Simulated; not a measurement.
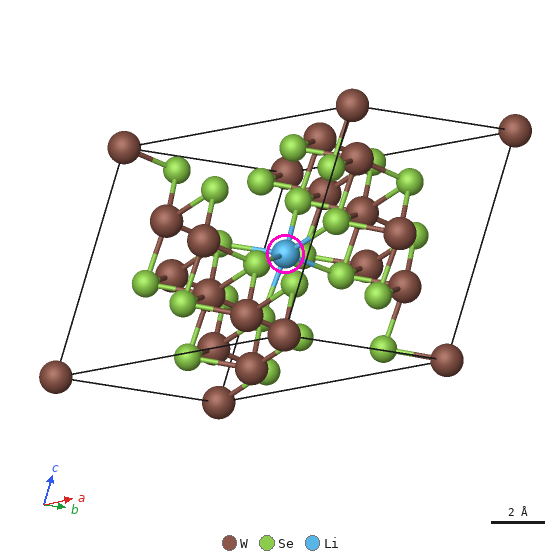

The image is a ball-and-stick drawing of a crystal, viewed from a general direction. Lines trace the edges of the supercell. The host is WSe2, in a cell of 36 sites, and the cell is neutral. A ring marks the defect's site.

Q: Spot the defect.

A: An interstitial lithium atom. It is bonded to six Se in a trigonal prismatic arrangement at about 2.6 Å. Some metal-metal contacts may not be counted.

Results below were computed with an electronic-structure code, DFT PBE+D3(BJ), scalar-relativistic, plane waves, PAW; the settings were E_cut = 420 eV, a 2×2×2 k-point grid, Gaussian smearing of 0.01 eV, collinear spins.

Q: Does the defect leave unpaired spin?

A: No net moment in this solution.

The atoms were relaxed in the host's cell with the program, DFT PBE+D3(BJ), scalar-relativistic, plane waves, PAW.

The PBE+D3(BJ) relaxation behind this (37 atoms in its input) needed 16 min (wall time) on 4 threads of Arm Neoverse V1, with a peak memory of 5.3 GiB. The machine was shared, so the time is rough. The program was a development build.
